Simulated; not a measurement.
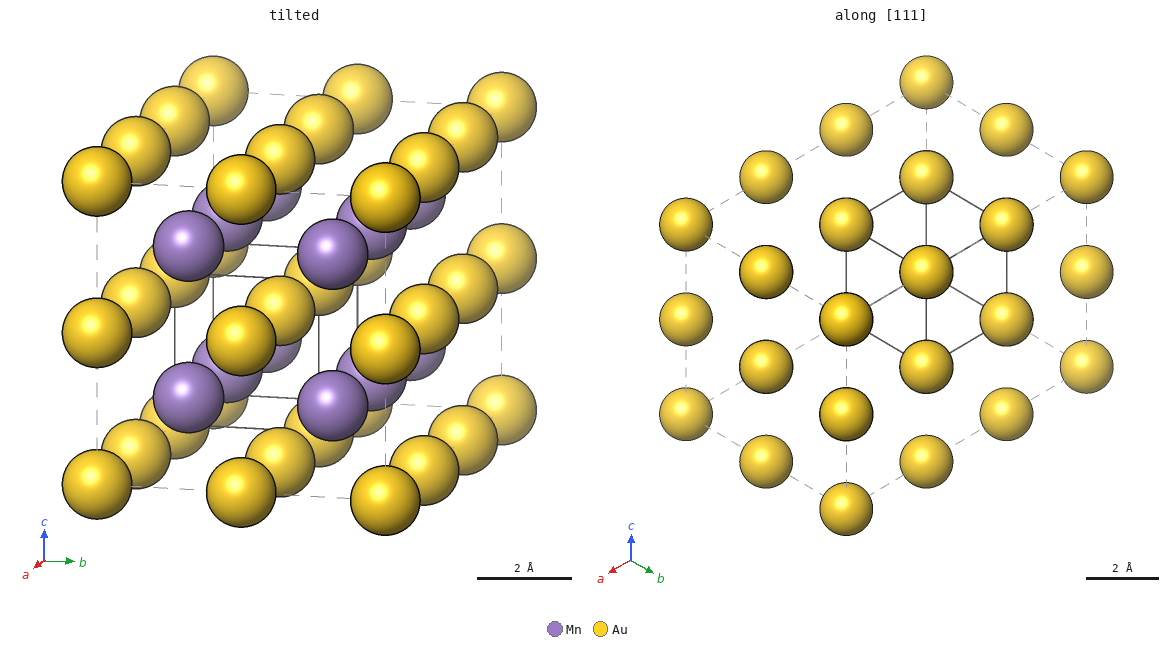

Crystal structure, spheres-only style, seen slightly off an axis and along [111]. The solid frame is a single conventional unit cell within a 3×2×2 block. Cell: a = 3.189 Å, b = 3.189 Å, c = 3.310 Å, α = 90.00°, β = 90.00°, γ = 90.00°.

Description:

The formula is MnAu. Space group P4/mmm (No. 123), lattice primitive tetragonal. Counting shared atoms by their share gives 1 Mn, 1 Au, or 2 atoms.

It goes back to a structure listed in the Materials Project. Earlier steps of the study, as a rule a relaxation of our own, may have changed the cell and positions, so they can lie some per cent off the listed ones. The program was used for an electronic-structure calculation on it.

A run of the calculation behind this (2 atoms in its input) took 13 s of wall time on 2 threads of Arm Neoverse V2, with a peak memory of 0.48 GiB. The host was shared with other jobs. The program was a development build.
